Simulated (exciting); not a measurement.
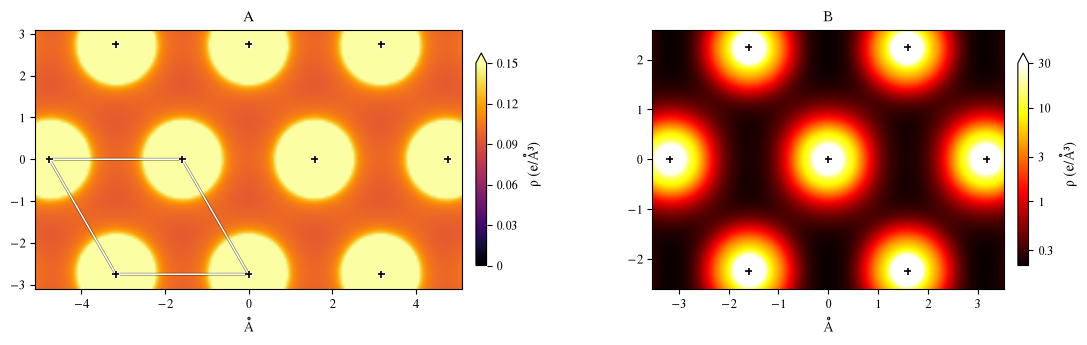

The total electron density of 2 systems, each on a plane through atoms (crosses mark nuclei in the plane).

Method: Kohn-Sham DFT of a periodic cell, LDA, all-electron LAPW+lo, shipped species files (exciting sodium).

System 1: Mg, the (001) plane of the conventional cell. Space group P6₃/mmc; a cell that goes back to a database of computed crystals (as listed there, or changed since), not necessarily the ambient phase.

```yaml
crystal:
  lattice:
    - [3.17683, 0.00000, 0.00000]
    - [-1.58841, 2.75121, 0.00000]
    - [0.00000, 0.00000, 10.31886]
  atoms:
    - { symbol: Mg, position: [0.66667, 0.33333, 0.75000] }
    - { symbol: Mg, position: [0.00000, 0.00000, 0.50000] }
    - { symbol: Mg, position: [0.33333, 0.66667, 0.25000] }
    - { symbol: Mg, position: [0.00000, 0.00000, 0.00000] }
```

System 2: NbRu, the (110) plane of the conventional cell. Space group Pm-3m.

```yaml
crystal:
  lattice:
    - [3.18400, 0.00000, 0.00000]
    - [0.00000, 3.18400, 0.00000]
    - [0.00000, 0.00000, 3.18400]
  atoms:
    - { symbol: Ru, position: [0.50000, 0.50000, 0.50000] }
    - { symbol: Nb, position: [0.00000, 0.00000, 0.00000] }
```

**Match each panel to its system.**

Panel A is system 1, Mg: the plane holds Mg. Mg–Mg (3.18 Å): the density is about 0.1 e/Å³ at the midpoint. Panel B is system 2, NbRu: the plane holds Ru and Nb. Nb–Ru (2.76 Å): ρ is about 0.35 e/Å³ halfway.

Time and hardware: of two timed runs behind this (inputs of 2 to 4 atoms), the shorter took 62 s of wall time and the longer 4.9 min, on one thread of Arm Neoverse V2. Among them: LDA band structure, 4.9 min. Launch command of the longer: `OMP_NUM_THREADS=1 exciting_smp`. The hosts were shared, so the times are rough.
